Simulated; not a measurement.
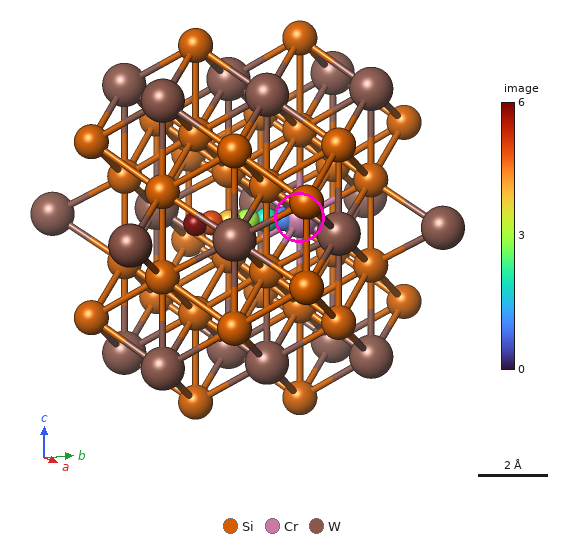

NEB run on a defect cell of composition CrSi₁₆W₆ (23 atoms in the cell). Images are numbered from 0 (start) to 6 (end). The start is drawn whole; smaller spheres mark the moving atoms (Cr) in the later images, joined by lines and coloured by the number of the image. The picture is a ball-and-stick view of the atoms within 5.8 Å of the middle of the path, seen slightly off an axis. The moving atom is ringed, with any periodic copies. Bonds to atoms that aren't drawn are left out.

Level of theory: DFT PBE, scalar-relativistic, plane waves, PAW.

Input file:
```yaml
crystal:
  lattice:
    - [0.0, -6.4579906303, 0.0]
    - [-6.4579906303, 0.0, 0.0]
    - [0.0, 0.0, -7.866827823]
  atoms:
    - { symbol: Si, position: [0.5084321418, 0.4998644463, 0.6595141941] }
    - { symbol: Si, position: [0.5084321418, 0.0001355537, 0.6595141941] }
    - { symbol: Si, position: [-0.0084321418, 0.4998644463, 0.6595141941] }
    - { symbol: Si, position: [0.25, 0.25, 0.1689206691] }
    - { symbol: Si, position: [-0.0084321418, 0.0001355537, 0.6595141941] }
    - { symbol: Si, position: [0.25, 0.75, 0.1689093191] }
    - { symbol: Si, position: [0.75, 0.25, 0.1658107166] }
    - { symbol: Si, position: [0.75, 0.75, 0.1713937085] }
    - { symbol: Si, position: [0.75, 0.75, 0.8286062915] }
    - { symbol: Si, position: [0.75, 0.25, 0.8341892834] }
    - { symbol: Si, position: [0.25, 0.75, 0.8310906809] }
    - { symbol: Si, position: [0.5084321418, 0.4998644463, 0.3404858059] }
    - { symbol: Si, position: [0.25, 0.25, 0.8310793309] }
    - { symbol: Si, position: [0.5084321418, 0.0001355537, 0.3404858059] }
    - { symbol: Si, position: [-0.0084321418, 0.4998644463, 0.3404858059] }
    - { symbol: Si, position: [0.9915678582, 1.0001355537, 0.3404858059] }
    - { symbol: Cr, position: [0.75, 0.75, 0.5] }
    - { symbol: W, position: [0.25, 0.75, 0.5] }
    - { symbol: W, position: [0.5020402416, 0.4999340606, 0.0] }
    - { symbol: W, position: [0.25, 0.25, 0.5] }
    - { symbol: W, position: [0.5020402416, 6.59394e-05, 0.0] }
    - { symbol: W, position: [-0.0020402416, 0.4999340606, 0.0] }
    - { symbol: W, position: [-0.0020402416, 1.0000659394, 1.0] }
basis:
  ecutwfc: 420
  xc_grid: 2
kpoints:
  mp_grid: { grid: [4, 4, 3], shift: [0.5, 0.5, 0.0] }
hamiltonian:
  xc: pbe
scf:
  occupations: { method: gaussian, width: 0.1 }
output:
  forces: true
neb:
  images: 5
  f_tol: 0.05
  max_iterations: 70
  order_check: false
  final_atoms:
    - { symbol: Si, position: [0.508432621, 0.5001355548, 0.65951417] }
    - { symbol: Si, position: [0.508432621, -0.0001355548, 0.65951417] }
    - { symbol: Si, position: [-0.008432621, 0.5001355548, 0.65951417] }
    - { symbol: Si, position: [0.25, 0.25, 0.1689091233] }
    - { symbol: Si, position: [-0.008432621, -0.0001355548, 0.65951417] }
    - { symbol: Si, position: [0.25, 0.75, 0.1689205837] }
    - { symbol: Si, position: [0.75, 0.25, 0.1713936044] }
    - { symbol: Si, position: [0.75, 0.75, 0.165811711] }
    - { symbol: Si, position: [0.75, 0.75, 0.834188289] }
    - { symbol: Si, position: [0.75, 0.25, 0.8286063956] }
    - { symbol: Si, position: [0.25, 0.75, 0.8310794163] }
    - { symbol: Si, position: [0.508432621, 0.5001355548, 0.34048583] }
    - { symbol: Si, position: [0.25, 0.25, 0.8310908767] }
    - { symbol: Si, position: [0.508432621, -0.0001355548, 0.34048583] }
    - { symbol: Si, position: [-0.008432621, 0.5001355548, 0.34048583] }
    - { symbol: Si, position: [0.991567379, 0.9998644452, 0.34048583] }
    - { symbol: Cr, position: [0.75, 0.25, 0.5] }
    - { symbol: W, position: [0.25, 0.75, 0.5] }
    - { symbol: W, position: [0.5020404858, 0.5000656675, 0.0] }
    - { symbol: W, position: [0.25, 0.25, 0.5] }
    - { symbol: W, position: [0.5020404858, -6.56675e-05, 0.0] }
    - { symbol: W, position: [-0.0020404858, 0.5000656675, 0.0] }
    - { symbol: W, position: [-0.0020404858, 0.9999343325, 1.0] }
```

Command:
```bash
dft run input.yaml --threads 4 --pin off --max-ram 10240MiB --backend cpu --events-out ev --progress --plain --runs-dir out
```

> What moves, how far, and at what cost in energy?

The Cr atom travels furthest, 3.23 Å from end to end, along −b, on a straight line. At the highest image its nearest neighbour (Si) is 2.30 Å away, against 2.57 Å at the start, and the surrounding atoms stand up to 0.30 Å off the mean of their end positions. The two ends have the same energy, and the highest point, image 3, lies 6.00 eV above the start. The band converged in 5 iterations. The largest component of the band force went from 4.6 to 0.024 eV/Å. The climbing image converged on the top of the path. Its curvatures weren't checked.

Limits of the set-up: the periodic images lie only 6.5 Å apart, so the values are limited by the cell's size.

Timing: the PBE path search behind this (23 atoms in its input) took 23 min of wall time on 4 threads of Intel Xeon at 2.5 GHz (Skylake/Cascade Lake), with a peak memory of 3.7 GiB. The host was shared, so the time is rough. The program was a development build.
